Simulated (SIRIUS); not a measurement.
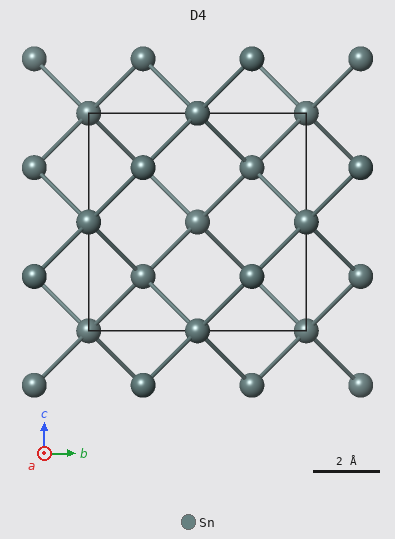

Crystalline Sn (set up in Fd-3m), relaxed (cell and atoms) with several dispersion corrections. The picture shows the result with D4. The picture is a ball-and-stick view of the conventional cell (4 times the calculation's cell), seen along the a axis. Lengths and directions refer to the drawn axes.

Computed with SIRIUS 7.10.0: PBE, dojo-sr-pbe-0.4.1-standard. (plane-wave cutoff 983 eV; k-point mesh 3 × 3 × 3; occupations fermi-dirac; smearing width 0.05 eV; optimiser BFGS; no spin polarisation)

```
dispersion correction  volume (Å³/atom)  a (Å)
                   D4            37.178  6.675
               D3(BJ)                 ?      ?
                   D3            38.003  6.724
                 none            38.715  6.766
```

Q: One row is withheld. What does the calculation give there?

A: With D3(BJ) the volume falls between D4 (37.178) and D3 (38.003). The calculation gives 37.365 Å³/atom (a = 6.686 Å). In order of volume: D4 < D3(BJ) < D3 < none; the spread is 4.1 %.

Whether another phase lies lower wasn't checked.

Wall time of the runs with 2 atoms in the input: PBE+D3(BJ) cell relaxation, 44 s; PBE+D3 cell relaxation, 44 s; PBE cell relaxation, 44 s; PBE+D4 cell relaxation, 45 s. They ran on one thread of Arm Neoverse V2. This isn't a like-for-like benchmark. The hosts were shared, so the times are rough.
